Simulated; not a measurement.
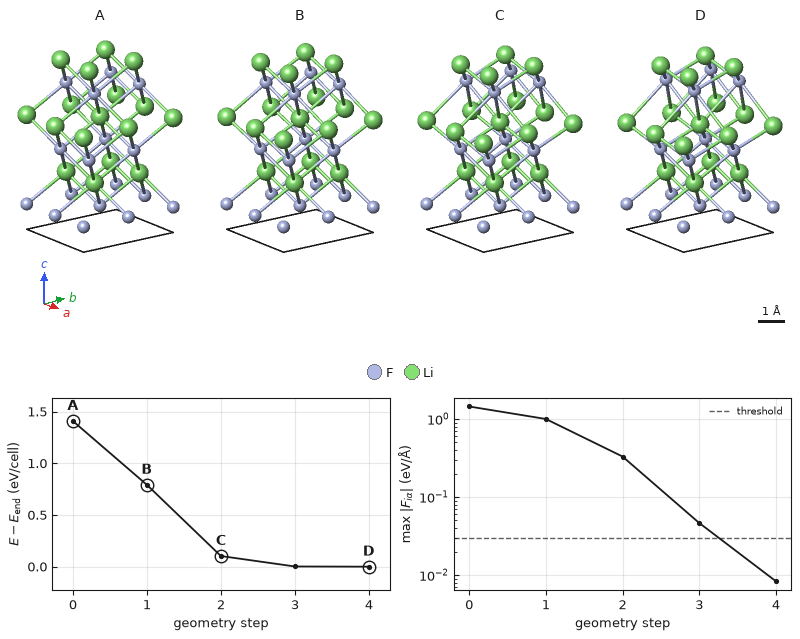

Frames of a constrained relaxation of a slab of composition LiF (cut from the Fm-3m phase), marked on the history of the run. A ball-and-stick model of the cell of the calculation, outlined in the plane, without the vacuum (origin shifted), seen slightly off an axis.

Case: clean slab, lower planes held. The slab is the (1 1 1) face of LiF. 12 atoms are held fixed.

Level of theory: DFT PBE, scalar-relativistic, plane waves, PAW.

Input file:
```yaml
crystal:
  lattice:
    - [5.7517025424, 0.0, 0.0]
    - [-2.8758512712, 4.9811205167, 0.0]
    - [0.0, 0.0, 21.8703068255]
  atoms:
    - { symbol: F, position: [0.1666666667, 0.3333333333, 0.3657927648] }
    - { symbol: F, position: [0.1666666667, 0.8333333333, 0.3657927648] }
    - { symbol: F, position: [0.6666666667, 0.3333333333, 0.3657927648] }
    - { symbol: F, position: [0.6666666667, 0.8333333333, 0.3657927648] }
    - { symbol: Li, position: [0.3333333333, 0.1666666667, 0.4194756589] }
    - { symbol: Li, position: [0.3333333333, 0.6666666667, 0.4194756589] }
    - { symbol: Li, position: [0.8333333333, 0.1666666667, 0.4194756589] }
    - { symbol: Li, position: [0.8333333333, 0.6666666667, 0.4194756589] }
    - { symbol: F, position: [0.5, 0.5, 0.473158553] }
    - { symbol: F, position: [0.5, 0.0, 0.473158553] }
    - { symbol: F, position: [0.0, 0.5, 0.473158553] }
    - { symbol: F, position: [0.0, 0.0, 0.473158553] }
    - { symbol: Li, position: [0.6666666667, 0.3333333333, 0.526841447] }
    - { symbol: Li, position: [0.6666666667, 0.8333333333, 0.526841447] }
    - { symbol: Li, position: [0.1666666667, 0.3333333333, 0.526841447] }
    - { symbol: Li, position: [0.1666666667, 0.8333333333, 0.526841447] }
    - { symbol: F, position: [0.8333333333, 0.6666666667, 0.5805243411] }
    - { symbol: F, position: [0.8333333333, 0.1666666667, 0.5805243411] }
    - { symbol: F, position: [0.3333333333, 0.6666666667, 0.5805243411] }
    - { symbol: F, position: [0.3333333333, 0.1666666667, 0.5805243411] }
    - { symbol: Li, position: [0.0, 0.5, 0.6342072352] }
    - { symbol: Li, position: [0.0, 0.0, 0.6342072352] }
    - { symbol: Li, position: [0.5, 0.5, 0.6342072352] }
    - { symbol: Li, position: [0.5, 0.0, 0.6342072352] }
basis:
  ecutwfc: 420
kpoints:
  mp_grid: { grid: [3, 3, 1] }
hamiltonian:
  xc: pbe
scf:
  occupations: { method: gaussian, width: 0.05 }
output:
  forces: true
  eigenvalues: true
  write_density: true
  write_potential: true
  elf: true
  volumetric_format: npy
relax:
  adjacent_minimum: "off"
  f_tol: 0.03
  max_steps: 70
  constraints: [{ sites: [0, 1, 2, 3, 4, 5, 6, 7, 8, 9, 10, 11] }]
efield:
  axis: 3
  dipole_correction: true
  ramp_width: 0.04
```

Command:
```bash
dft run input.yaml --threads 2 --pin off --max-ram 5120MiB --backend cpu --events-out ev --progress --plain --runs-dir out
```

Q: What happens along the run?

A: The largest moves, 0.32 Å, are those of Li13, Li14, Li15 and Li16. Li13 goes along the normal (−c). By element the largest moves are Li 0.32 Å, F 0.11 Å. The lattice vectors keep their values. Some distances before and after: Li13–F17 2.034 → 2.306 Å, F17–Li21 2.034 → 1.855 Å, F10–Li13 2.034 → 1.868 Å. Among the angles between lasting bonds that change: Li13–F20–Li22 180.0° → 162.5°, F9–Li15–F18 180.0° → 163.3°, F18–Li15–F19 90.0° → 77.1°. Over 4 geometry steps the energy falls by 1.409 eV per cell of the calculation. Largest force component left free by the constraints: 1.4 eV/Å at the start, 0.0083 eV/Å at the end. The run took 57 s on 2 threads of Intel(R) Xeon(R) Platinum 8375C CPU @ 2.90GHz (Ice Lake) (shared host), peak memory 0.97 GiB. From step 0 to 1: Li atoms move most (0.10 Å), energy −0.617 eV per cell of the calculation. From step 1 to 2: Li atoms move most (0.15 Å), energy −0.689 eV per cell of the calculation. From step 2 to 4: Li atoms move most (0.09 Å), energy −0.103 eV per cell of the calculation.

```tsv
step	E − E(0), meV/atom	largest force component, eV/Å
0	0.00	1.4444
1	-25.72	0.9992
2	-54.42	0.3301
3	-58.63	0.0465
4	-58.71	0.0083
```
